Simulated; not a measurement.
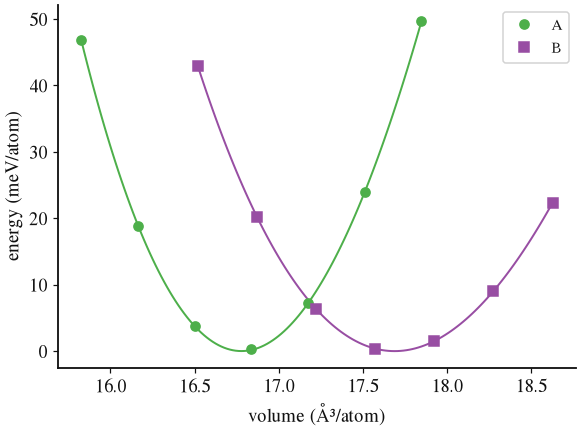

The figure compares two calculations of the energy against volume, each curve from its own zero. The first is for TaW, space group Cmmm (No. 65).

The cell holds 2 atoms.

Computed with an electronic-structure code: plane-wave DFT, no spin polarisation; energies at scaled volumes of the given cell, shape and fractions fixed, counted from the fit's minimum, third-order Birch-Murnaghan fit. Level: HSE06.

```json
{"setting": "k mesh", "value": "6×6×4"}
{"setting": "occupations", "value": "Fermi–Dirac"}
{"setting": "smearing width", "value": "0.05 eV"}
{"setting": "potentials", "value": "built-in PAW"}
{"setting": "wave cutoff", "value": "420 eV"}
{"setting": "density cutoff", "value": "1680 eV"}
```

In the second, W is replaced by Ti on all its sites, which gives TaTi in the same structure.

Question: Which of A and B is the second calculation, and what did the change do?

Answer: B. The equilibrium volume rises from 16.78 to 17.69 Å³/atom (+5.4 %) and the bulk modulus falls from 255 to 158 GPa (−38 %).

For both, limits of the calculation: coarse k mesh; the atomic fractions, and in a volume scan the shape, are frozen while scaling, which makes layered, chain and framework solids too stiff.

V0 and the bulk modulus come from third-order Birch–Murnaghan fits.

Of two timed runs behind this (HSE06 equation of state; inputs of 2 atoms), the shorter took 2.3 min of wall time and the longer 2.9 min, on 2 threads of AMD EPYC 7R13 (Zen 3). The hosts were shared, so the times are rough. The program was a development build.
